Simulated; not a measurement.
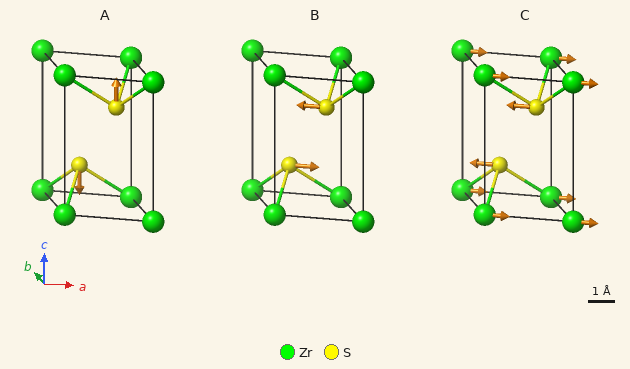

Three optical modes of solid ZrS2 at the zone centre, in no order (one member of each degenerate set). Displacements are drawn as orange arrows; their common scale and sign are arbitrary. The picture is a ball-and-stick view of the cell of the calculation, seen slightly off an axis.

Theory: DFT PBE+D3(BJ), scalar-relativistic, plane waves, PAW. Settings: plane-wave cutoff 420 eV; k-point mesh 12 × 12 × 6; occupations fixed; no spin polarisation.

Frequencies are those without the non-analytic (LO–TO) term.

### Rank the modes by frequency, softest first.

C (158 cm⁻¹), B (250 cm⁻¹), A (321 cm⁻¹). C, E_u: The S sublattice moves against the Zr sublattice, along a; the kinetic energy is shared as S 59 %, Zr 41 %. B, E_g: The Zr atoms stay at rest; all motion is along a; atoms of one kind move against one another, with no net shift of their sublattice. A, A₁g: The Zr atoms stay at rest; all motion is along c; atoms of one kind move against one another, with no net shift of their sublattice.

Cost: the PBE+D3(BJ) phonon run behind this took 3.5 min of wall time on one thread of Intel Xeon Platinum 8488C (Sapphire Rapids), with a peak memory of 1.4 GiB. The host was shared, and the program was a development build.
